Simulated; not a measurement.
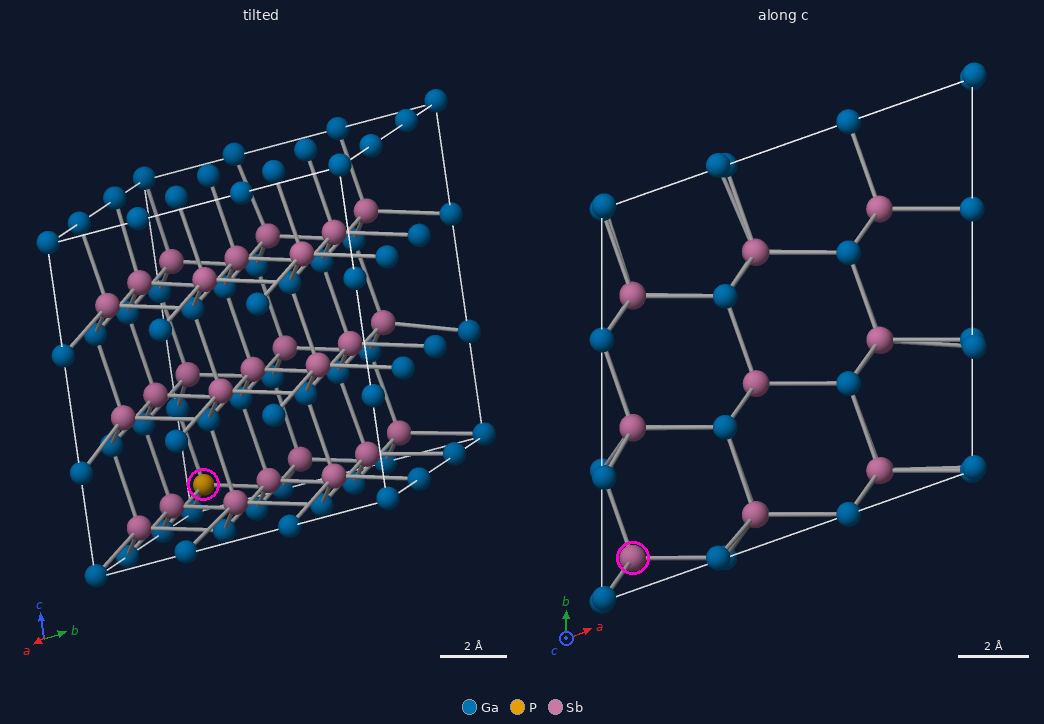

We look at a ball-and-stick model of the crystal slightly off an axis and along the c axis. The parallelepiped is the simulation cell.

Bonds shown: Ga–P up to 2.98 Å, Ga–Sb up to 3.34 Å (cut-off distances).

The composition is Ga27Sb26P.

Question: To which atoms is each Sb bonded?

Answer: Each Sb has four Ga in a tetrahedral arrangement at about 2.6 Å.

Question: One atom is circled. What is it, and what surrounds it?

Answer: It is the only phosphorus atom in the cell, bonded to four Ga in a tetrahedral arrangement at about 2.4 Å.

Question: Describe the connectivity.

Answer: The bonds build a three-dimensional framework.

The structure comes from a structure as deposited in the Crystallography Open Database, repeated into a supercell with a point defect put in. The atoms were relaxed in a fixed cell with the program, DFT, PBE, plane-wave PAW, scalar-relativistic.

A run of the calculation behind this (54 atoms in its input) needed 3.9 min on 4 threads of Arm Neoverse V2, with a peak memory of 4.7 GiB. The host was shared, and the program was a development build.
